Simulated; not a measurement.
# LiAlO2: what the fields show

The calculation's input:

```
crystal:
  lattice:
    - [1.3966158926, 0.8063365616, 5.0821234993]
    - [-1.3966158926, 0.8063365616, 5.0821234993]
    - [0.0, -1.6126731231, 5.0821234994]
  atoms:
    - { symbol: Li, position: [0.0, 0.0, 0.0] }
    - { symbol: Al, position: [0.5, 0.5, 0.5] }
    - { symbol: O, position: [0.23860672, 0.23860672, 0.23860672] }
    - { symbol: O, position: [0.76139328, 0.76139328, 0.76139328] }
basis:
  ecutwfc: 420
kpoints:
  mp_grid: { grid: [9, 9, 9] }
hamiltonian:
  xc: pbe
scf:
  occupations: { method: gaussian, width: 0.05 }
output:
  forces: true
  stress: true
  eigenvalues: true
  write_density: true
  write_potential: true
  elf: true
  volumetric_format: npy
```

Launched as:

```sh
dft run input.yaml --threads 1 --pin off --max-ram 1228MiB --backend cpu --events-out ev --progress --plain --runs-dir out
```

Below, planes, directions and counts refer to the conventional cell (a = 2.79 Å, b = 2.79 Å, c = 15.25 Å, α = 90.00°, β = 90.00°, γ = 120.00°).

Space group R-3m; a structure from a database of computed crystals, not necessarily the ambient phase; changed on purpose from its base cell (strain +0.000 along x and y, +0.080 along z, atoms carried along); not relaxed (largest force 0.9 eV/Å); computed pressure about −5 GPa in this cell.

All numbers below come from DFT PBE, scalar-relativistic, plane waves, PAW.

Core electrons are frozen (PAW), and the valence fields are smoothed inside the atomic spheres.

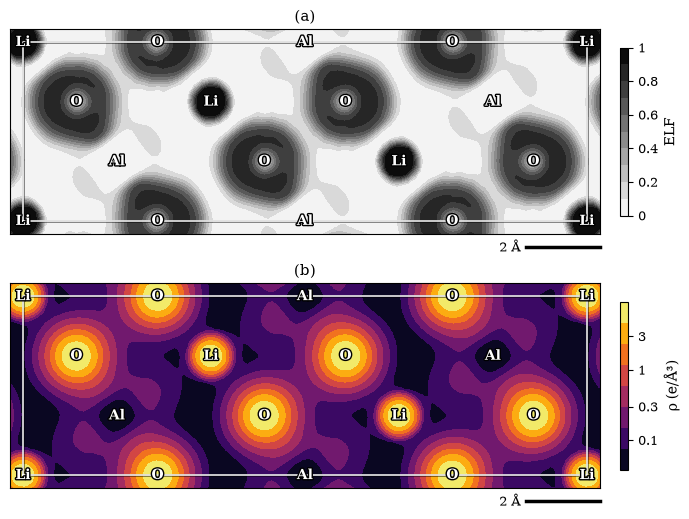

Figure 1. (a) ELF; (b) valence electron density on the (110) plane of the conventional cell.

What does the map show?

Answer. The plane passes through Li, Al and O nuclei. Al–O (1.95 Å): ρ at the midpoint is about 0.55 e/Å³; the ELF peaks at about 0.85 in the valence shell of O, 0.7 Å from its nucleus, and is about 0.75 at the midpoint. Li–O (2.16 Å): ρ is about 0.23 e/Å³ halfway; the ELF peaks at about 0.85 in the valence shell of O, 0.6 Å from its nucleus, and falls to about 0 next to Li (an ionic contact with no shared pair). Between the atoms the lowest density in this plane is 0.04 e/Å³. The features right at Li lie inside the PAW spheres, where the map follows smoothed inner orbitals and isn't to be read closely.

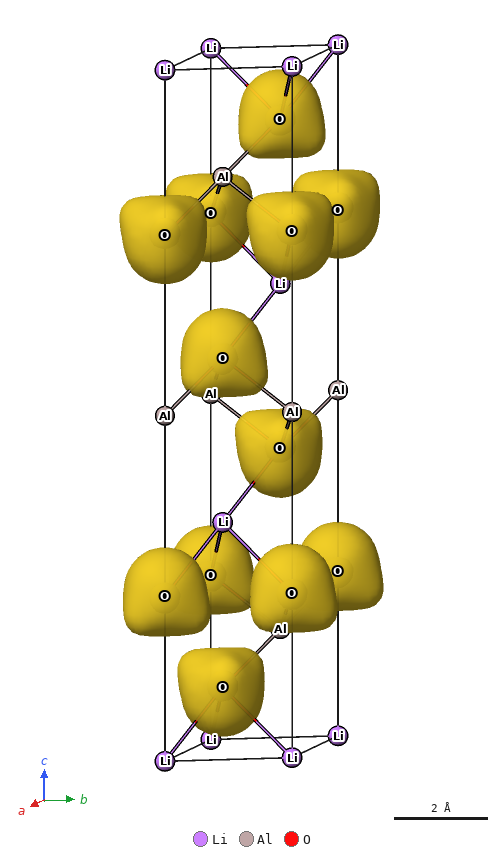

Figure 2. Isosurface of the ELF at 0.65 (yellow), seen at an oblique angle. Only the valence region is drawn (cores and ρ < 0.01 e/Å³ removed). Sticks mark near contacts.

What do the ELF domains correspond to?

Answer. The ELF exceeds this value in six regions on O in which the atom's valence shell and bonds are merged, counted in one cell of 12 atoms. Regions shared between cells count once.

Metal or insulator at this level of theory?

Answer. It is gapped, with a Kohn–Sham gap of 5.7 eV on the k-point mesh (the band edges may lie off the mesh, which would make the gap smaller).

The PBE single point behind this (4 atoms in its input) needed 4.7 s on one thread (processor not recorded). The program was a development build.
